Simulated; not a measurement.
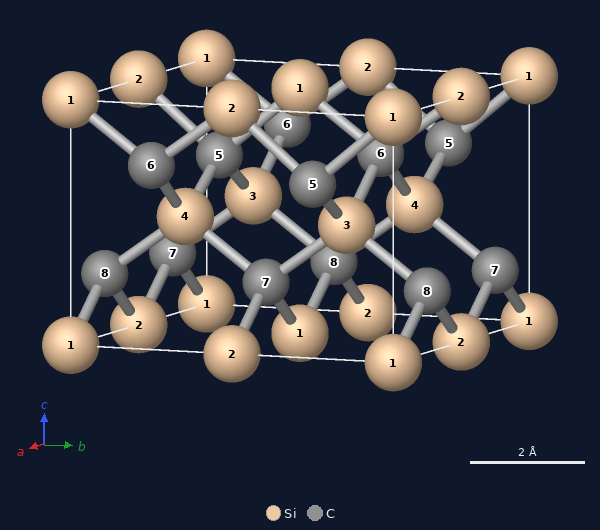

**Figure 1.** The structure as given in the input (ball-and-stick view of the cell 2 times as large as that of the calculation, set on its symmetry axes, seen slightly off an axis; atoms are numbered from 1 in the order of the input). Near neighbours in the crystal (not all of them lie inside the picture): Si has 4 C at 1.80 to 2.01 Å; C has 4 Si at 1.80 to 2.01 Å.

**SiC: single-point calculation**

System: SiC (Cmm2, 8 atoms in the cell).
Method: DFT, PBE, plane waves, PAW, no spin polarisation.

The structure derives from an entry of the Crystallography Open Database. Some settings of this run were made unusual or wrong on purpose. Figures and captions count atoms from 1; the log counts them from 0 in places.

Output:
```
Engine: dft, aarch64-unknown-linux-gnu
Pseudopotentials: kind: paw
Pseudopotential: Si, paw, valence charge 4, recommended cutoff 420 eV (normal), Si.paw
Pseudopotential: C, paw, valence charge 4, recommended cutoff 420 eV (normal), C.paw
Functional definition: PBE
  parameter kappa = 0.804
  parameter beta = 0.06672455060314922
  exchange = pbe_x(kappa = kappa, mu = beta*pi^2/3)
  correlation = pbe_c(beta = beta)
Crystal: 8 atoms, lattice volume = 84.012 Å³
Basis set: ecut = 420 eV, 1647 PW (Γ), exchange–correlation on 60×60×60 points (8 copies of the dense FFT grid, shifted against one another)
Bands: 24, of which v1, the nominal top of the filled ones, is band 16 counted from 1 (15 counted from 0)
Symmetry: 4 space group operations
Space group: Cmm2 (ITA 35), of the structure as read, at distance tolerance 4.4e-5 Å
k-points: 52 of 216 (time reversal used)
Non-local potential: Si, projectors of the file, l = 0: 2, l = 1: 2, l = 2: 2
Non-local potential: C, projectors of the file, l = 0: 2, l = 1: 2, l = 2: 1
PAW form: soft (Blöchl's): semilocal exchange-correlation on the pseudo side does not see the compensation charge
PAW one-centre angular grid: Si, 110 points (default); XC on 64 Gauss nodes
PAW one-centre angular grid: C, 110 points (default); XC on 64 Gauss nodes
Initial density: superposition of atomic densities (neutral atoms: chi_scale 0, normalization atom), corrected by the library's trained network
Initial wavefunctions: pseudopotential atomic-orbital guess
Functional: x = pbe(κ = 0.804, μ = 0.2195149727645171), c = pbe(β = 0.06672455060314922)
SCF iter   1: F=—  HF=-3548.281067 eV  |F-HF|=—  |Δ(HF+E_count)|=         —  Δρ=2.45e-3  dr2=5.44e-3  ethr=1.77e-3  ⟨swp⟩=6.8  Hψ=7074  notcnv=0  defer=4
preconditioner: auto → Resta (q_TF=auto, 2.323 Å⁻¹)  ε∞=4.8  [insulator: Δε(μ)=1.131 eV  Ē_g=11.793 eV  σ=0.050 eV  W_gap=1.00  n_scr=18 (ndim 8)  ℏωp=22.9 eV  f_vac=0.000  D(μ)=0.00/eV (n_scr^D=0)  ε∞_Penn≈4.8]
SCF iter   2: F=—  HF=-3548.281112 eV  |F-HF|=—  |Δ(HF+E_count)|=   4.55e-5  Δρ=7.78e-4  dr2=3.17e-4  ethr=1.70e-5  ⟨swp⟩=2.2  Hψ=2388  notcnv=0  defer=24
SCF iter   3: F=—  HF=-3548.281307 eV  |F-HF|=—  |Δ(HF+E_count)|=   1.94e-4  Δρ=3.29e-4  dr2=5.03e-5  ethr=9.92e-7  ⟨swp⟩=2.2  Hψ=1915  notcnv=0  defer=1
automatic band count: iteration 3 solves 23 bands in place of 24: the levels show a gap, and the empty bands left out lie too high to hold charge; the band table lists the bands solved (type scf.n_extra_bands for more)
SCF iter   4: F=—  HF=-3548.281350 eV  |F-HF|=—  |Δ(HF+E_count)|=   4.34e-5  Δρ=3.62e-5  dr2=8.58e-7  ethr=1.57e-7  ⟨swp⟩=2.0  Hψ=1827  notcnv=0  defer=1
SCF iter   5: F=—  HF=-3548.281351 eV  |F-HF|=—  |Δ(HF+E_count)|=   4.19e-7  Δρ=1.29e-5  dr2=1.57e-7  ethr=2.68e-9  ⟨swp⟩=2.0  Hψ=1902  notcnv=0  defer=1
SCF iter   6: F=—  HF=-3548.281351 eV  |F-HF|=—  |Δ(HF+E_count)|=   2.02e-8  Δρ=3.11e-6  dr2=7.34e-9  ethr=4.91e-10  ⟨swp⟩=2.0  Hψ=1833  notcnv=0  defer=1
SCF iter   7: F=—  HF=-3548.281351 eV  |F-HF|=—  |Δ(HF+E_count)|=   3.34e-9  Δρ=3.73e-7  dr2=1.22e-10  ethr=2.29e-11  ⟨swp⟩=2.0  Hψ=1896  notcnv=0  defer=1
SCF iter   8: F=—  HF=-3548.281351 eV  |F-HF|=—  |Δ(HF+E_count)|=  3.82e-11  Δρ=9.31e-8  dr2=6.47e-12  ethr=3.80e-13 (applied; sched 1.00e-12)  ⟨swp⟩=2.0  Hψ=1725  notcnv=0  defer=12
SCF iter   9: F=—  HF=-3548.281351 eV  |F-HF|=—  |Δ(HF+E_count)|=  4.55e-12  Δρ=2.34e-8  dr2=4.81e-13  ethr=2.02e-14 (applied; sched 1.00e-12)  ⟨swp⟩=2.2  Hψ=1726  notcnv=0  defer=120
SCF iter  10: F=—  HF=-3548.281351 eV  |F-HF|=—  |Δ(HF+E_count)|=  4.55e-13  Δρ=9.06e-9  dr2=8.52e-14  ethr=1.50e-15 (applied; sched 1.00e-12)  ⟨swp⟩=2.0  Hψ=1898  notcnv=0  defer=120
SCF iter  11: F=—  HF=-3548.281351 eV  |F-HF|=—  |Δ(HF+E_count)|=  1.36e-12  Δρ=2.10e-9  dr2=3.49e-15  ethr=2.66e-16 (applied; sched 1.00e-12)  ⟨swp⟩=2.1  Hψ=1798  notcnv=0  defer=120
SCF iter  12: F=—  HF=-3548.281351 eV  |F-HF|=—  |Δ(HF+E_count)|=  4.55e-13  Δρ=3.86e-10  dr2=1.40e-16  ethr=1.09e-17 (applied; sched 1.00e-12)  ⟨swp⟩=2.0  Hψ=1888  notcnv=0  defer=120
SCF iter  13: F=-3548.281351 eV  HF=-3548.281351 eV  |F-HF|=4.55e-13  |Δ(HF+E_count)|=  4.55e-13  Δρ=4.54e-11  dr2=1.86e-18  ethr=1.00e-12  ⟨swp⟩=5.8  Hψ=3315  notcnv=0
SCF 1 converged in 13 iterations: F = -3548.281351 eV  dr2 = 1.86e-18
  greatest PAW one-centre occupation: 0.649 electrons in one spin orbital (limit 2), on the C atom at site 4 (counted from 0), in its partial waves of l = 0
```

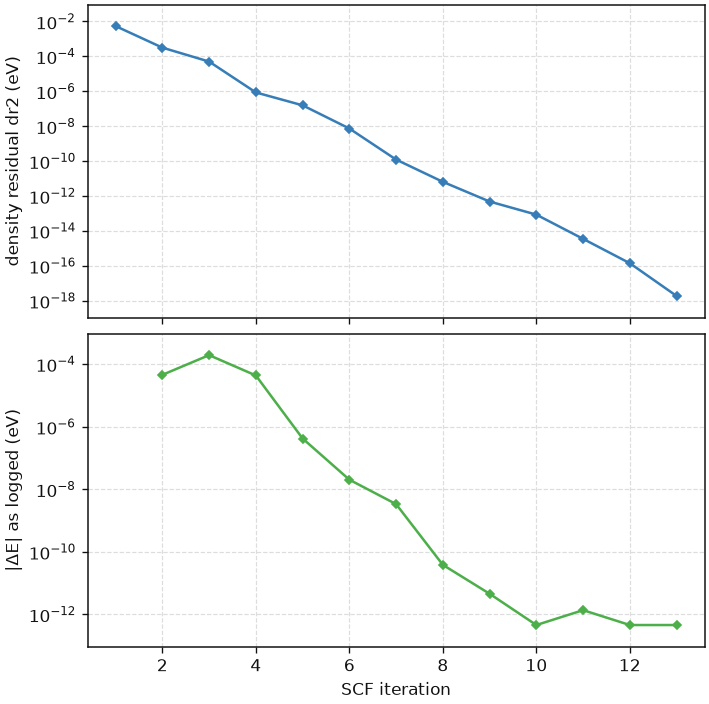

**Figure 2.** Convergence of the self-consistent field: density residual dr2 and size of the energy change against the SCF iteration. The residual falls at every step.

```
SCF converged after 13 iterations
Free energy (F): -3548.281351 eV
Harris-Foulkes:  -3548.281351 eV  (|F-HF|=4.55e-13)
Internal energy: -3548.281351 eV  (E = F + TS)
E sigma→0 (E₀):  -3548.281351 eV
Fermi energy:    10.073885 eV
--- Per-component energies (eV) ---
  E_band       = 109.949117
  E_kinetic    = 540.065846
  E_local      = -423.697129  (includes V_loc(G=0)·N_el)
  E_nonlocal   = 207.050197
  E_hartree    = 129.667500
  E_xc         = -421.055326
  E_vxc        = -436.216195  (∫ρ·V_xc dr)
  E_paw        = -2448.114923  (= ΣΔE_a)
  E_vpaw       = -36.588650  (= ΣTr[D̂ρ^β])
  E_aug_tail   = 0.000048  (compensation charges beyond the density's cutoff)
  E_ewald      = -1132.197563
  E_smearing   = -0.000000  (= −TS)
  E_closure    = -0.000000  (closes the sum)
  Σ components = -3548.281351   (vs F -3548.281351, Δ=0.00e0)
--- Forces (eV/Å), atoms counted from 1 ---
  atom   1  Si    -0.29470486     0.29470486     0.67949884
  atom   2  Si     0.29470486    -0.29470486     0.67949884
  atom   3  Si    -0.65787178    -0.65787178     0.94088144
  atom   4  Si     0.65787178     0.65787178     0.94088144
  atom   5  C     -0.00000000     0.00000000    -3.94768798
  atom   6  C      0.00000000     0.00000000    -0.19192528
  atom   7  C     -0.00000000     0.00000000     0.44942637
  atom   8  C      0.00000000     0.00000000     0.44942637
  max |Σ_I F_I| component: 2.40e-8 eV/Å
--- Stress (GPa, compression-positive) ---
        1.800444       2.766253       0.000000
        2.766253       1.800444       0.000000
        0.000000       0.000000      -0.140438
  P = ⅓ Tr σ = 1.1535 GPa (11.535 kbar)
--- Band table (eV; the first three rows and the last of 52) ---
  k-point 0: bands = ["-6.0053", "-1.1028", "-1.0474", "-1.0353", "1.4188", "1.5964", "1.6257", "5.9253", "6.1275", "6.1305", "6.1319", "6.1366", "6.3267", "9.0799", "9.2086", "9.4971", "10.6507", "10.6649", "10.7728", "13.3073", "13.5700", "13.7772", "15.2513"]
  k-point 1: bands = ["-5.8273", "-1.9347", "-1.0029", "-0.9953", "1.5480", "1.7721", "2.5794", "5.6306", "5.6700", "5.6706", "5.7423", "6.1606", "6.3863", "8.7174", "8.7651", "9.1471", "10.9841", "11.5039", "11.5361", "13.7898", "14.1137", "14.5442", "15.6892"]
  k-point 2: bands = ["-5.3001", "-3.2572", "-0.8922", "-0.8840", "1.8701", "2.1539", "4.2597", "4.8428", "4.8499", "4.9598", "4.9660", "6.5542", "6.8006", "7.4977", "8.0494", "8.3686", "11.8940", "13.2704", "13.2890", "14.4520", "14.7682", "16.0385", "16.4331"]
  k-point 51: bands = ["-2.5937", "-2.4991", "-2.4808", "-2.4219", "0.7419", "0.7643", "0.9051", "0.9713", "7.7678", "8.1813", "8.2275", "8.2334", "8.2365", "8.2570", "8.3571", "8.6801", "14.4397", "14.5357", "14.5685", "14.5797", "16.0777", "16.1051", "16.4413"]
```

This output came from the following input.

Input file:
```yaml
crystal:
  lattice:
    - [4.3797281854, 0.0, 0.0]
    - [0.0, -4.3797281854, 0.0]
    - [0.0, 0.0, -4.3797281854]
  atoms:
    - { symbol: Si, position: [0.0, 0.0, 0.0] }
    - { symbol: Si, position: [0.5, 0.5, 0.0] }
    - { symbol: Si, position: [0.5, 0.0, 0.5] }
    - { symbol: Si, position: [0.0, 0.5, 0.5] }
    - { symbol: C, position: [0.75, 0.75, 0.7089015591] }
    - { symbol: C, position: [0.25, 0.25, 0.75] }
    - { symbol: C, position: [0.25, 0.75, 0.25] }
    - { symbol: C, position: [0.75, 0.25, 0.25] }
basis:
  ecutwfc: 420
kpoints:
  mp_grid: { grid: [6, 6, 6] }
hamiltonian:
  xc: pbe
scf:
  occupations: { method: gaussian, width: 0.05 }
  convergence: { dr2_threshold: 1.0e-16 }
  max_iter: 80
output:
  forces: true
  eigenvalues: true
  stress: true
```

Launched with:
```bash
dft run input.yaml --threads 1 --pin off --max-ram 2560MiB --backend cpu --events-out ev --progress --plain --runs-dir out
```

Outcome:

```tsv
quantity	value
outcome	converged
space group (tolerance 0.01 Å)	Cmm2 (35)
electrons treated	32
free energy	−3548.2814 eV
Fermi energy	10.074 eV
gap on the k-point mesh	1.15 eV
pressure	1.15 GPa
largest force (length of the vector)	3.948 eV/Å
hardware	1 thread of Arm Neoverse V2, 112 GiB of memory available, shared host
wall time	12 s
peak memory	0.33 GiB
```

A setting was made wrong on purpose: an extremely tight threshold (`scf.convergence.dr2_threshold`). The threshold was met all the same, at the cost of more iterations.
